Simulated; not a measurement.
Here is a crystal structure:

```
CELL_PARAMETERS angstrom
3.89794 0.00000 0.00000
0.00000 3.89794 0.00000
0.00000 0.00000 3.89794
ATOMIC_POSITIONS crystal
La 0.50000 0.50000 0.50000
Hg 0.00000 0.00000 0.00000
```

> What would you see if this were drawn?

Chemical formula LaHg. The atoms follow space group Pm-3m (No. 221); the Bravais lattice is primitive cubic. The structure is of the kind named caesium chloride (CsCl, B2) type. The cell comprises 1 formula unit: 1 La, 1 Hg. Each La has eight Hg in a cubic arrangement at 3.38 Å. The Hg atoms are each bonded to eight La in a cubic arrangement at 3.38 Å. The bonds build a three-dimensional framework.

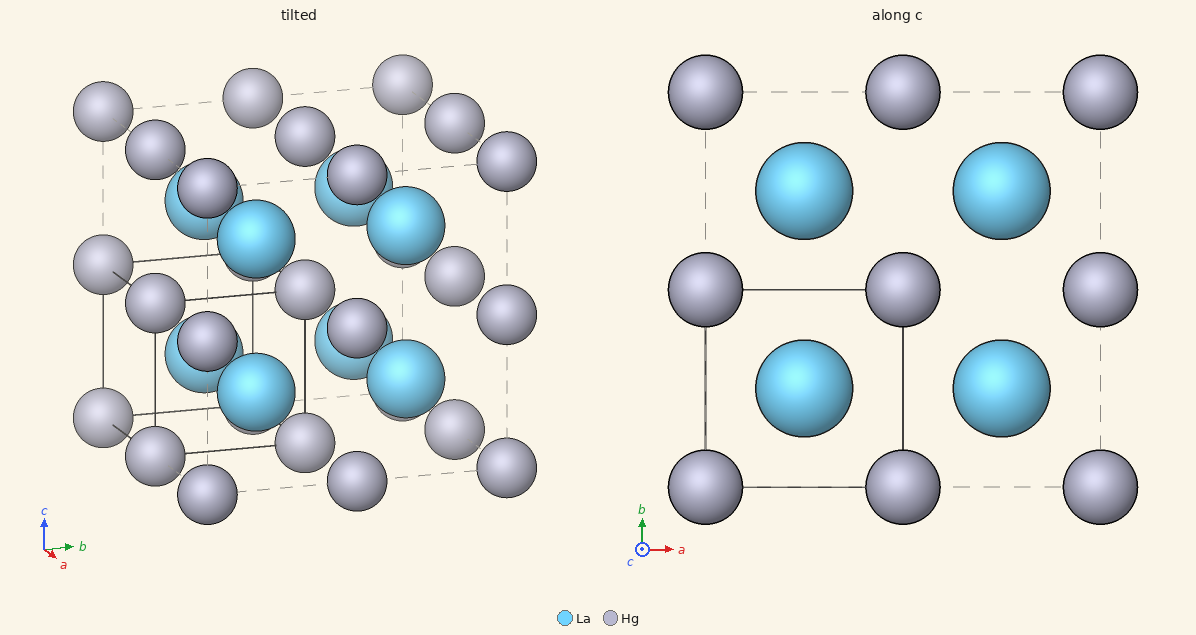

Crystal structure, spheres-only style, seen slightly off an axis and along the c axis. The structure is repeated 2×2×2 times; solid lines mark one conventional unit cell.

The model was built from a structure listed in the Materials Project. Earlier steps of the study may have refined or changed the cell and positions. It went into a calculation with the program.

At this level of theory the cell isn't at rest (compressed, at 7 GPa), so its distances can differ from those at equilibrium, the more so the softer the solid.

The run behind this (2 atoms in its input) took 26 s (wall time) on one thread (processor not recorded). The program was a development build.
